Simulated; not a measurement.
```
CELL_PARAMETERS angstrom
5.17404 0.00000 0.00000
0.00000 5.17404 0.00000
0.00000 0.00000 5.17404
ATOMIC_POSITIONS crystal
Mn 0.00000 0.00000 0.00000
Mn 0.50000 0.50000 0.00000
Mn 0.50000 0.00000 0.50000
Mn 0.00000 0.50000 0.50000
S 0.50000 0.00000 0.00000
S 0.00000 0.50000 0.00000
S 0.00000 0.00000 0.50000
S 0.50000 0.50000 0.50000
```

Space group Fm-3m; spin-polarised.

All numbers below come from Kohn-Sham DFT of a periodic cell, PBE, built-in PAW.

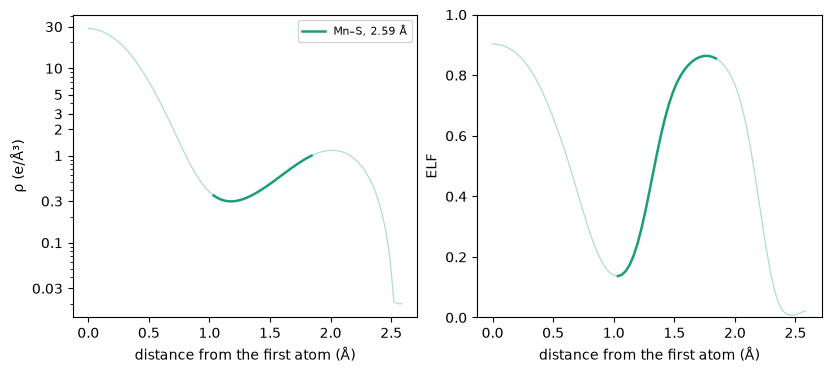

MnS. Valence electron density and ELF along straight lines between neighbouring atoms. Thin, pale parts lie inside the atomic spheres.

In a PAW calculation such maps are meaningful between the atoms, not at the nuclei.

**What can be read from the curves?**

Mn–S (2.59 Å): the density is about 0.32 e/Å³ at the midpoint; the ELF peaks at about 0.85 in the valence shell of S, 0.8 Å from its nucleus, and is about 0.40 at the midpoint.

Time and hardware: the PBE single point behind this (2 atoms in its input) needed 2.2 s of wall time on 2 threads of Arm Neoverse V2, with a peak memory of 0.31 GiB. The host was shared, and the program was a development build.
